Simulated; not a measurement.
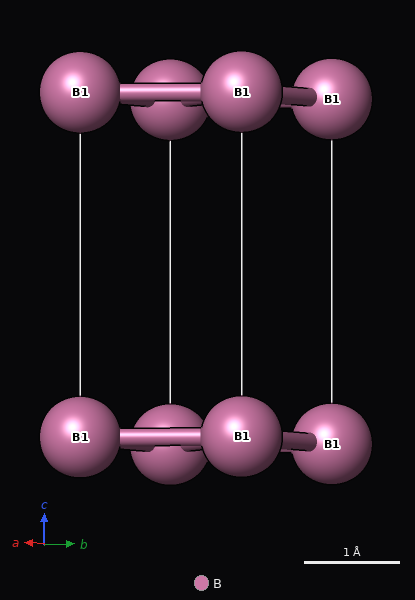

The starting point is a symmetric starting cell of B. A ball-and-stick model of the cell of the calculation, seen from a free direction.

The calculation used DFT PBEsol, scalar-relativistic, plane waves, PAW. (plane-wave cutoff 420 eV; k-point mesh 24 × 24 × 10; occupations gaussian; smearing width 0.1 eV; no spin polarisation)

Now this is done to it. The cell is strained by +2.9 % along c and +4.4 % across it (volume +12.0 %), the atoms keeping their fractional coordinates. No relaxation follows. The starting cell wasn't computed here and needn't be at equilibrium, so the pressure needn't be due to the change alone.

Input file:
```yaml
crystal:
  lattice:
    - [1.776523485, 0.0, 0.0]
    - [-0.8882617425, 1.5385144684, 0.0]
    - [0.0, 0.0, 3.7391051097]
  atoms:
    - { symbol: B, position: [0.0, 0.0, 0.0] }
basis:
  ecutwfc: 420
kpoints:
  mp_grid: { grid: [24, 24, 10] }
hamiltonian:
  xc: pbesol
scf:
  occupations: { method: gaussian, width: 0.1 }
output:
  forces: true
  stress: true
  eigenvalues: true
```

**Predict the response.**

Some distances before and after: B–B 1.702 → 1.777 Å. The space group stays P6/mmm (No. 191). The pressure is −17.6 GPa (not all of it need come from the change, since the unchanged cell can be under pressure at this level too). The principal stresses (compression positive) are −1.0 GPa along c and −26.0 GPa across it. All forces vanish by symmetry.

The changed structure in the same view:

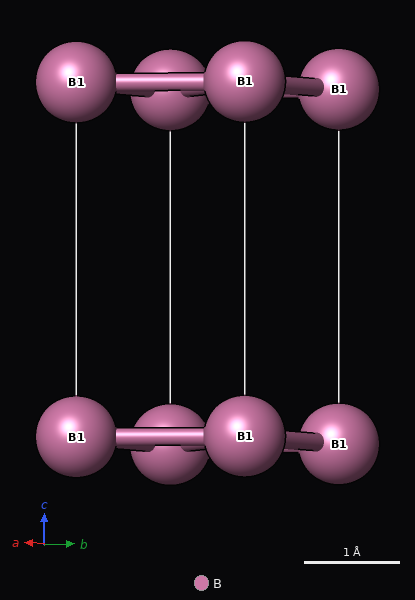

Timing: the PBEsol single point behind this needed 1.5 s of wall time on one thread (processor not recorded). The program was a development build.
